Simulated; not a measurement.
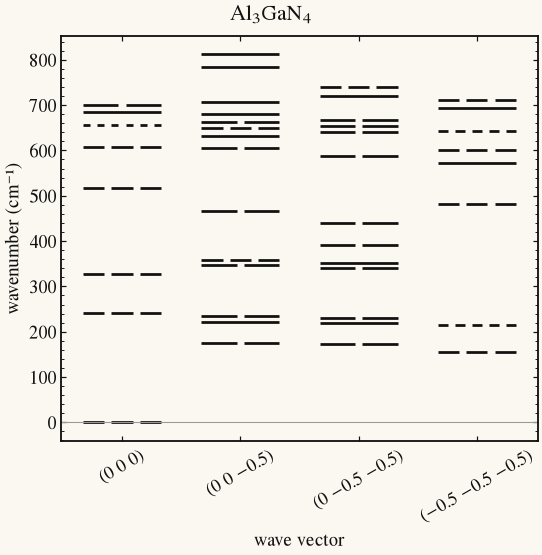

The plot gives the computed phonon frequencies at several wave vectors (in fractions of the reciprocal vectors of the given cell) for Al₃GaN₄, space group P-43m (No. 215). Imaginary frequencies are drawn as negative.

Starting cell:
```yaml
crystal:
  lattice:
    - [4.40718, 0.00000, 0.00000]
    - [0.00000, 4.40718, 0.00000]
    - [0.00000, 0.00000, 4.40718]
  atoms:
    - { symbol: Al, position: [0.50000, 0.50000, 0.00000] }
    - { symbol: Al, position: [0.50000, 0.00000, 0.50000] }
    - { symbol: Al, position: [0.00000, 0.50000, 0.50000] }
    - { symbol: Ga, position: [0.00000, 0.00000, 0.00000] }
    - { symbol: N, position: [0.74471, 0.74471, 0.25529] }
    - { symbol: N, position: [0.74471, 0.25529, 0.74471] }
    - { symbol: N, position: [0.25529, 0.74471, 0.74471] }
    - { symbol: N, position: [0.25529, 0.25529, 0.25529] }
```

Computed with an electronic-structure code: harmonic phonon frequencies at the irreducible points of a q mesh with atoms at rest in the given cell, q in fractions of the reciprocal cell vectors, no long-range term at q = 0, imaginary frequencies are negative, the first points where there are many; plane waves with PAW datasets. Level: PBEsol, no spin polarisation.

| setting | value |
| --- | --- |
| wave cutoff | 420 eV |
| k mesh | 6×6×6 |
| occupations | fixed |
| pressure | 0 GPa |
| phonon method | linear response |
| q mesh | 2×2×2 |

Question: What do the frequencies say about stability?

Answer: No frequency is imaginary, so the structure is stable to these displacements at the wave vectors computed.

Question: Where does the highest mode lie?

Answer: The highest mode among the wave vectors computed lies at 812.8 cm⁻¹, at (0 0 −0.5) (at the zone centre itself the field of polar modes is left out).

Limits of the calculation: phonon interpolation lacks quadrupole term.

The PBEsol phonon run behind this took 3.8 min (wall time) on 4 threads of Intel Xeon Platinum 8175M (Skylake/Cascade Lake), with a peak memory of 1.5 GiB. The command was `dft run input.yaml --threads 4 --pin off --max-ram 12288MiB --backend cpu --events-out ev --progress --plain --runs-dir out`. The host was shared, and the program was a development build.
